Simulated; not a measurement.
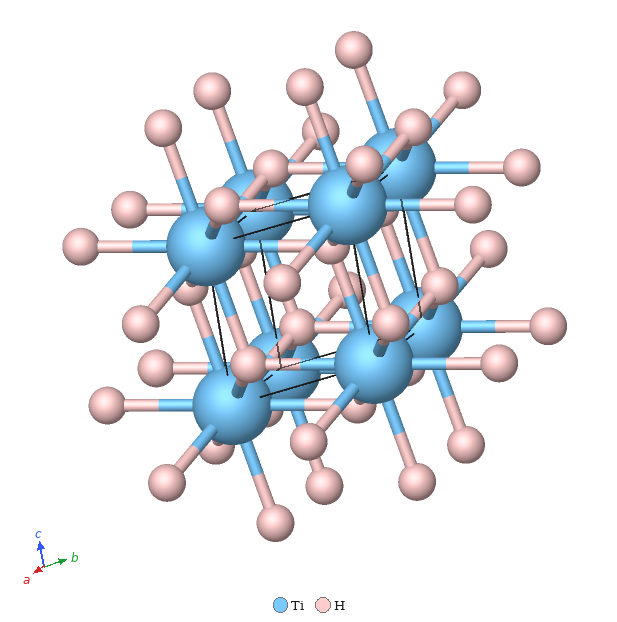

Drawn in the ball-and-stick manner and seen slightly off an axis. The lines enclose the simulation cell; boundary atoms appear with their images. A few atoms beyond the faces are included.

Input deck:
```yaml
crystal:
  lattice:
    - [0.0, 2.393064, 2.2158]
    - [2.393064, 0.0, 2.2158]
    - [2.393064, 2.393064, 0.0]
  atoms:
    - { symbol: Ti, position: [0.0, 0.0, 0.0] }
    - { symbol: H, position: [0.25, 0.25, 0.25] }
    - { symbol: H, position: [0.75, 0.75, 0.75] }
basis:
  ecutwfc: 420
kpoints:
  mp_grid: { grid: [18, 18, 18] }
hamiltonian:
  xc: pbesol
scf:
  occupations: { method: gaussian, width: 0.15 }
output:
  forces: true
  stress: true
  eigenvalues: true
```

Setup: unnamed code, DFT PBEsol, scalar-relativistic, plane waves, PAW; a cutoff energy of 420 eV, the zone sampled with 18×18×18 points, Gaussian smearing of 0.15 eV, no spin polarisation.

What is the electronic character?

No gap: in this calculation bands cross the Fermi level.

What is the computed pressure?

The computed pressure is -20.2 GPa (stretched: it would shrink). The stress isn't hydrostatic: its largest component is 21.0 GPa in size.

Provenance: a structure as deposited in the Crystallography Open Database. The cell was then strained or its atoms displaced on purpose. The program was used for an electronic-structure calculation on it.

At this level of theory the cell isn't at rest (stretched, at -20 GPa), so its distances can differ from those at equilibrium, the more so the softer the solid.

Timing: the PBEsol single point behind this (3 atoms in its input) needed 12 s of wall time on one thread (processor not recorded). The program was a development build.
